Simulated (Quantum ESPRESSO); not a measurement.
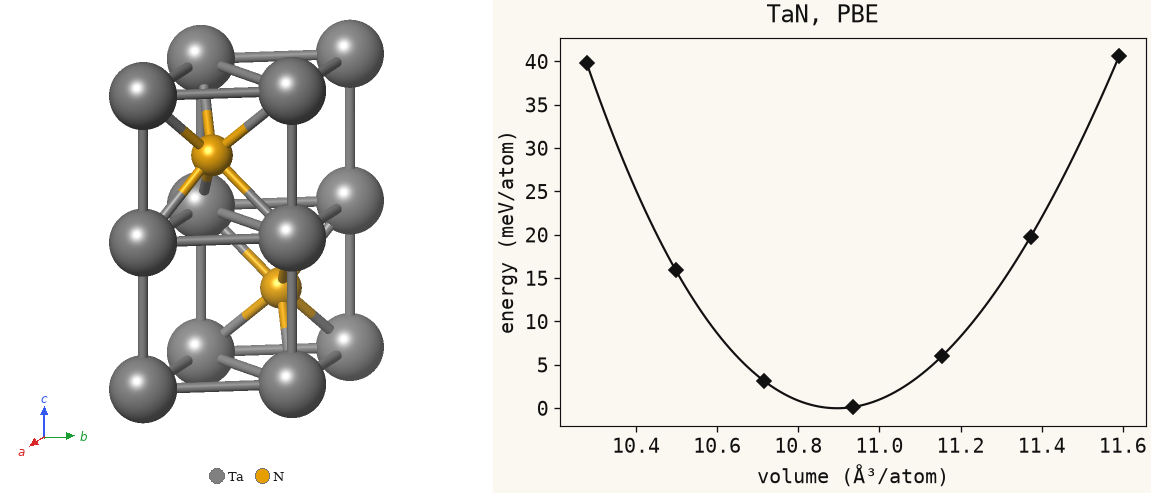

Plotted: energy against volume for TaN, space group P6_3/mmc (No. 194). The conventional cell is drawn beside the plot.

Cell as given: a = 2.922 Å, b = 2.922 Å, c = 5.917 Å, α = 90.00°, β = 90.00°, γ = 120.00°; 4 atoms.

Calculation (Quantum ESPRESSO 7.5): plane-wave DFT, no spin polarisation; energies at scaled volumes of the given cell, shape and fractions fixed, counted from the fit's minimum, third-order Birch-Murnaghan fit. Level: PBE.

k mesh 10×10×5; occupations Fermi–Dirac; smearing width 0.05 eV; potentials SSSP 1.3 efficiency PBE; wave cutoff 816.3 eV; density cutoff 6531 eV.

### How stiff is the solid, and where is its volume at rest?

A third-order Birch–Murnaghan fit gives V0 = 10.90 Å³/atom, B0 = 328 GPa and B′ = 4.4.

Caveats: the atomic fractions, and in a volume scan the shape, are frozen while scaling, which makes layered, chain and framework solids too stiff.

The PBE equation of state behind this (4 atoms in its input) took 5.3 min of wall time on one thread of Intel Xeon Platinum 8488C (Sapphire Rapids). The command was `OMP_NUM_THREADS=1 pw.x -in pw.in > pw.out`. The host was shared, so the time is rough.
